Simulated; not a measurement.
System: substitution (removed Al, added V) in AlGa₃N₄.

The given structure:
```yaml
crystal:
  lattice:
    - [5.19360, 0.00000, -0.00010]
    - [0.00000, 3.19540, 0.00000]
    - [-0.00390, 0.00000, 5.53220]
  atoms:
    - { symbol: Al, position: [0.00050, 0.50000, 0.66730] }
    - { symbol: Ga, position: [0.49910, 0.50000, 0.33520] }
    - { symbol: Ga, position: [0.49920, 0.00000, 0.83130] }
    - { symbol: Ga, position: [0.99980, 0.00000, 0.16620] }
    - { symbol: N, position: [0.11930, 0.50000, 0.34120] }
    - { symbol: N, position: [0.11700, 0.00000, 0.82530] }
    - { symbol: N, position: [0.62020, 0.00000, 0.16620] }
    - { symbol: N, position: [0.63250, 0.50000, 0.66730] }
```

Calculation: charge states of a point defect in a periodic supercell, each relaxed, energies over the elements' standard states with the Fermi level at the host's valence band top, point-charge and potential alignment terms added, no band filling term, levels over that top; plane waves with PAW datasets; energies extrapolated to zero smearing. Level: PBE, allowed.

- host atoms in supercell: 32
- wave cutoff: 420 eV
- k mesh: 2×2×2
- occupations: Gaussian
- smearing width: 0.01 eV
- k shift: (0.5, 0.5, 0.5) (mesh steps)
- start displacement: 0 Å
- defect kind: substitution
- removed element: Al
- added element: V
- defect place: (0.0005, 0.5, 0.6673) (fraction of the host cell vector)
- host gap: 2.212 eV
- static dielectric xx yy zz: (11.04, 9.86, 9.89)

Predict the formation energy of each charge state against the Fermi level.

The stable charge changes at 1.65 eV (+1/0) above the valence band top. Of the charges run, the lowest is +1 at the valence band top, +1 at mid-gap and 0 at the conduction band bottom, 2.21 eV higher. With the Fermi level at mid-gap the formation energy is 1.8 eV against the elements' standard states.

| charge | formation energy with the Fermi level at the valence band top (eV) |
| --- | --- |
| +1 | 0.65 |
| 0 | 2.30 |
| −1 | 5.71 |

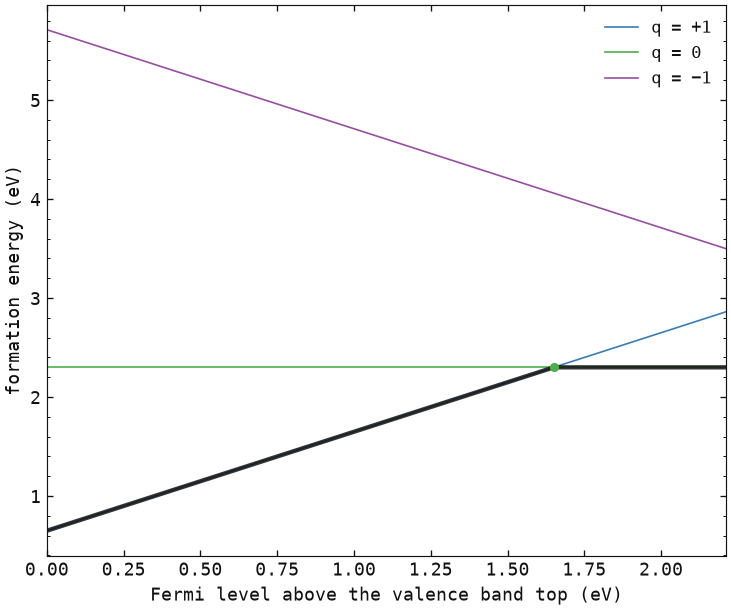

The thick line follows the lowest charge state; the axis spans the host's computed gap.

Keep in mind: a crossing between the sampled k points may be missed; another magnetic order may lie lower; the gap is small or closes, and spin-orbit coupling could change it; charged cell in a neutralising background; coarse k mesh; fractional moment from partly filled bands; narrow smearing for a metal; potential alignment in doubt; small supercell; symmetry that the supercell leaves at the site kept.

Wall-clock times with 32 atoms in the input: PBE single point, 6.3 s on 4 threads of AMD EPYC 7B13 (Zen 3); PBE relaxation (3 runs), 81 s to 1.9 min each on 4 threads of Arm Neoverse V2. Launch command: `dft run input.yaml --threads 4 --pin off --max-ram 10240MiB --backend cpu --events-out ev --progress --plain --runs-dir out`. Each time covers all that its run computed. The machines were shared, so the times are rough. The program was a development build.
